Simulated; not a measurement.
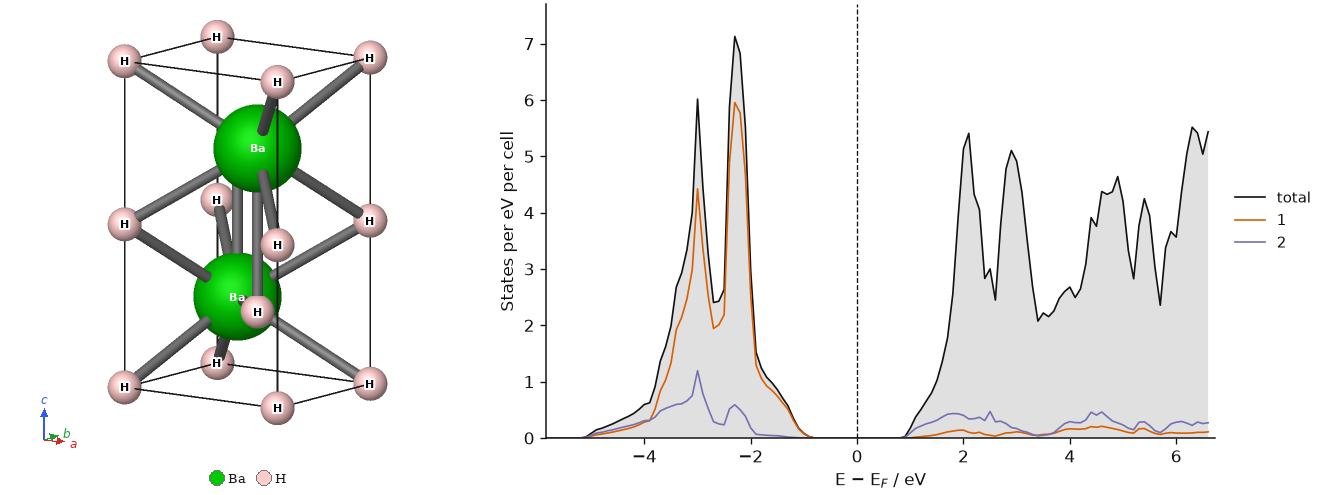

Density of states, beside the structure. Energies are counted from the Fermi level. The partial curves are projected on Löwdin-orthogonalised atomic shells; they sum to less than the total at higher energies, where shells without a projector contribute.

System: BaH₂, space group P6_3/mmc (No. 194), 6 atoms in the cell.

Method: DFT PBEsol, scalar-relativistic, plane waves, PAW, no spin polarisation, 6×6×6 k mesh.

Q: Assign each number in the legend. The candidates: Ba, H.

A: 1 is H; 2 is Ba.

Q: Is there a gap at the Fermi level, and how wide?

A: There is a gap; over the k points computed it is 1.69 eV.

Cost: a run of the PBEsol single point behind this (6 atoms in its input) took 20 s of wall time on 2 threads of Arm Neoverse V1, with a peak memory of 0.43 GiB. The host was shared with other jobs. The program was a development build.
